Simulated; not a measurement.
Structure data:

```
CELL_PARAMETERS angstrom
4.34072 0.00000 0.00000
-2.17036 3.75917 0.00000
0.00000 0.00000 7.07666
ATOMIC_POSITIONS crystal
Cd 0.33333 0.66667 0.00452
Cd 0.66667 0.33333 0.50452
Se 0.33333 0.66667 0.38048
Se 0.66667 0.33333 0.88048
```

Say what kind of structure these coordinates give.

Formula: CdSe. The structure has P6_3mc (No. 186) symmetry and a primitive hexagonal lattice. The structure is of the kind named wurtzite. With Z = 2, the cell contains 2 Cd, 2 Se. Each Cd atom is coordinated by four Se in a tetrahedral arrangement at 2.66 Å. Each Se has four Cd in a tetrahedral arrangement at 2.66 Å. The bonds build a three-dimensional framework.

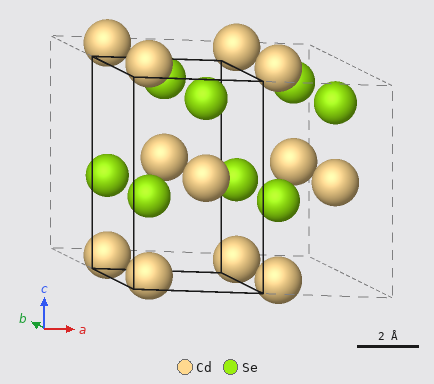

Structure drawing (spheres-only), viewed slightly off an axis. Shown are 2×2×1 repeats of the conventional unit cell, one of them outlined in solid lines.

The structure comes from a structure based on an entry of the Crystallography Open Database. Earlier steps of the study may have refined or changed the cell and positions. It went into a calculation with the program.

The PBE single point behind this (4 atoms in its input) needed 6.4 s on 4 threads of Arm Neoverse V2, with a peak memory of 0.51 GiB. Launch command: `dft run input.yaml --threads 4 --pin off --max-ram 4608MiB --backend cpu --events-out ev --progress --plain --runs-dir out`. The host was shared, and the program was a development build.
